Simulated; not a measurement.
This input was run:

```
crystal:
  lattice:
    - [0.0, 3.6579635171, 3.6579635171]
    - [3.6579635171, 0.0, 3.6579635171]
    - [3.6579635171, 3.6579635171, 0.0]
  atoms:
    - { symbol: Na, position: [0.0, 0.0, 0.0] }
    - { symbol: Na, position: [0.25, 0.25, 0.25] }
    - { symbol: In, position: [0.5, 0.5, 0.5] }
    - { symbol: In, position: [0.75, 0.75, 0.75] }
kpoints:
  mp_grid: { grid: [9, 9, 9] }
  band_path:
    path:
      - [0.0, 0.0, 0.0]
      - [0.5, 0.0, 0.5]
      - [0.625, 0.25, 0.625]
      - [0.375, 0.375, 0.75]
      - [0.0, 0.0, 0.0]
      - [0.5, 0.5, 0.5]
      - [0.5, 0.25, 0.75]
      - [0.5, 0.0, 0.5]
    npoints: 14
scf:
  occupations: { method: fermi_dirac, width: 0.05 }
hamiltonian:
  xc: r2scan
  pseudopotentials: { kind: paw }
output:
  forces: true
  stress: true
  eigenvalues: true
  efg: { contact_densities: true }
  populations: true
  bader: true
  dos: { projected: true, de: 0.2, e_range: [-14, 8] }
  write_density: true
  write_potential: true
  elf: true
  volumetric_format: npy
```

Launched with:
```bash
dft run input.yaml --threads 1 --pin off --max-ram 4096MiB --backend cpu --events-out ev --progress --plain --runs-dir out
```

What does the calculation give for the electronic structure? The path is Γ–X–U–K–Γ–L–W–X.

A metal: bands cross the Fermi level along this path. The last band that the electron count would fill rises to 0.45 eV above the Fermi level at Γ, leaving holes there, and the next band dips to 0.31 eV below it at L, holding electrons: an overlap of 0.75 eV. At Γ the nearest levels lie 0.44 eV below and 0.45 eV above the Fermi level.

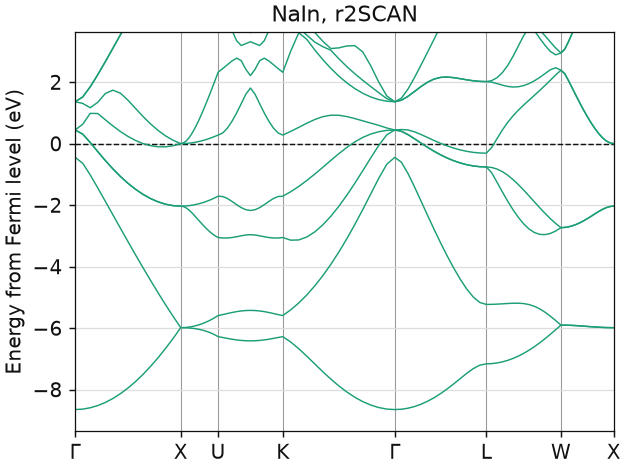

Band structure. Energies are counted from the Fermi level. The path runs straight from each named point to the next.

The calculation behind this (4 atoms in its input) needed 51 s on one thread of Arm Neoverse V1. The host was shared, so the time is rough. The program was a development build.
